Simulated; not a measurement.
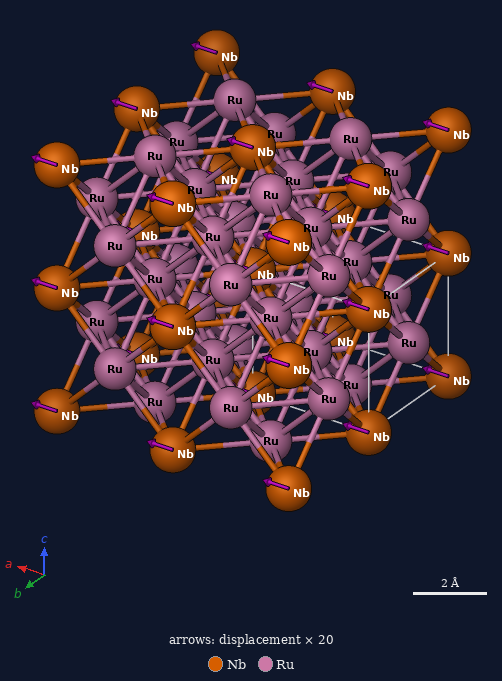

A symmetric starting cell of NbRu$_{3}$. The purple arrows show how the atoms are displaced, magnified 20 times. A ball-and-stick model of the cell of the calculation, repeated 2 × 2 × 2 with one cell outlined, seen from a free direction.

Method: DFT PBEsol, scalar-relativistic, plane waves, PAW. (plane-wave cutoff 420 eV; k-point mesh 10 × 10 × 10; occupations gaussian; smearing width 0.1 eV; no spin polarisation)

**What was done to the structure, and with what result?**

A single atom, Nb, is moved by 0.04 Å along +a. No relaxation follows. The starting cell wasn't computed here and needn't be at equilibrium, so pressure and forces aren't due to the change alone. The pressure is −6.1 GPa (not all of it need come from the change, since the unchanged cell can be under pressure at this level too). The largest force is 0.31 eV/Å, on the Nb atom, along −a. The forces mostly point back along the displacements (cosine −0.82). Near-neighbour distances before and after: Nb–Ru 2.744 → 2.712 to 2.776 Å. The space group (tolerance 0.01 Å) goes from Pm-3m (No. 221) to P4mm (No. 99).

The PBEsol single point behind this (4 atoms in its input) took 13 s of wall time on one thread (processor not recorded). The program was a development build.
